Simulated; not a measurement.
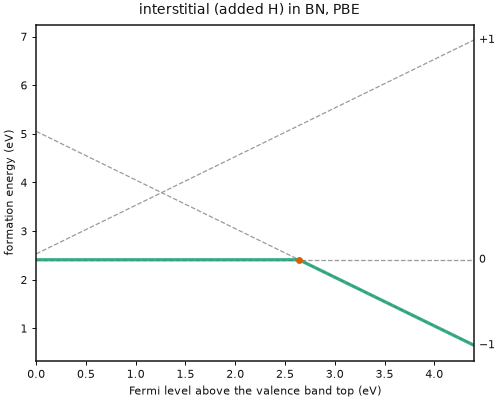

How it was computed, with an electronic-structure code: charge states of a point defect in a periodic supercell, each relaxed, energies over the elements' standard states with the Fermi level at the host's valence band top, point-charge and potential alignment terms added, no band filling term, levels over that top; plane waves with PAW datasets; energies extrapolated to zero smearing. Level: PBE, allowed.

```
                   setting                                         value
   host atoms in supercell                                            16
               wave cutoff                                        420 eV
                    k mesh                                         5×5×3
               occupations                                      Gaussian
            smearing width                                       0.01 eV
                   k shift                        (0, 0, 0) (mesh steps)
        start displacement                                           0 Å
               defect kind                                  interstitial
           removed element                                          none
             added element                                             H
              defect place  (0, 0, 0) (fraction of the host cell vector)
                  host gap                                      4.399 eV
static dielectric xx yy zz                            (5.47, 5.47, 2.14)
```

Cell as given: a = 2.512 Å, b = 2.512 Å, c = 8.343 Å, α = 90.00°, β = 90.00°, γ = 120.00°; 4 atoms.

Figure. Formation energy of each charge state against the Fermi level for interstitial (added H) in BN. The thick line follows the lowest charge state; the axis spans the host's computed gap.

The stable charge changes at 2.64 eV (0/−1) above the valence band top. The lowest state is 0 at the valence band top, 0 at mid-gap and −1 at the conduction band bottom, 4.40 eV higher. With the Fermi level at mid-gap the formation energy is 2.4 eV against the elements' standard states.

Caveats: a crossing between the sampled k points may be missed; charged cell in a neutralising background; odd k mesh can miss points on the zone edge; small supercell; symmetry that the supercell leaves at the site kept; weakly bound, no dispersion correction.

Input of one of the runs behind the figure:
```
crystal:
  lattice:
    - [2.5121811436, 4.3512253786, 0.0]
    - [2.5121811436, -4.3512253786, 0.0]
    - [0.0, 0.0, -8.3431635353]
  atoms:
    - { symbol: B, position: [0.1666881411, 0.3333762821, 0.7143912058] }
    - { symbol: B, position: [0.1666881411, 0.8333118589, 0.7143912058] }
    - { symbol: B, position: [0.6666666667, 0.3333333333, 0.7137064329] }
    - { symbol: B, position: [0.6666237179, 0.8333118589, 0.7143912058] }
    - { symbol: B, position: [0.3333333333, 0.6666666667, 0.2862935671] }
    - { symbol: B, position: [0.3333762821, 0.1666881411, 0.2856087942] }
    - { symbol: B, position: [0.8333118589, 0.6666237179, 0.2856087942] }
    - { symbol: B, position: [0.8333118589, 0.1666881411, 0.2856087942] }
    - { symbol: "N", position: [0.166723713, 0.3334474261, 0.2863162795] }
    - { symbol: "N", position: [0.166723713, 0.833276287, 0.2863162795] }
    - { symbol: "N", position: [0.6666666667, 0.3333333333, 0.2848417724] }
    - { symbol: "N", position: [0.6665525739, 0.833276287, 0.2863162795] }
    - { symbol: "N", position: [0.3333333333, 0.6666666667, 0.7151582276] }
    - { symbol: "N", position: [0.3334474261, 0.166723713, 0.7136837205] }
    - { symbol: "N", position: [0.833276287, 0.6665525739, 0.7136837205] }
    - { symbol: "N", position: [0.833276287, 0.166723713, 0.7136837205] }
    - { symbol: H, position: [0.0, 0.0, 0.0] }
  host:
    lattice:
      - [2.5121811436, 0.0, 0.0]
      - [-1.2560905718, 2.1756126893, 0.0]
      - [0.0, 0.0, 8.3431635353]
    atoms:
      - { symbol: B, position: [0.3333333333, 0.6666666667, 0.25] }
      - { symbol: B, position: [0.6666666667, 0.3333333333, 0.75] }
      - { symbol: "N", position: [0.3333333333, 0.6666666667, 0.75] }
      - { symbol: "N", position: [0.6666666667, 0.3333333333, 0.25] }
total_charge: -1
basis:
  ecutwfc: 420
  xc_grid: 2
kpoints:
  mp_grid: { grid: [5, 5, 3], shift: [0.0, 0.0, 0.0] }
hamiltonian:
  xc: pbe
scf:
  occupations: { method: gaussian, width: 0.01 }
output:
  forces: true
  stress: false
  eigenvalues: true
  charged_corrections:
    defect_position: [0.0, 0.0, 0.0]
    epsilon: [[5.4678, 0.0, 0.0], [0.0, 5.4678, 0.0], [0.0, 0.0, 2.1413]]
  write_density: true
  write_potential: true
  elf: true
  volumetric_format: npy
relax:
  adjacent_minimum: "off"
  f_tol: 0.025
  max_steps: 45
```

Launched with:
```bash
dft run input.yaml --threads 4 --pin off --max-ram 10240MiB --backend cpu --events-out ev --progress --plain --runs-dir out
```

Wall-clock times: PBE single point (16 atoms), 1.2 s on 4 threads of Arm Neoverse V2; PBE relaxation (3 runs, 17 atoms), 18 to 30 s each on 4 threads of Intel Xeon at 2.7 GHz. Each time covers all that its run computed. The machines were shared, and the program was a development build.
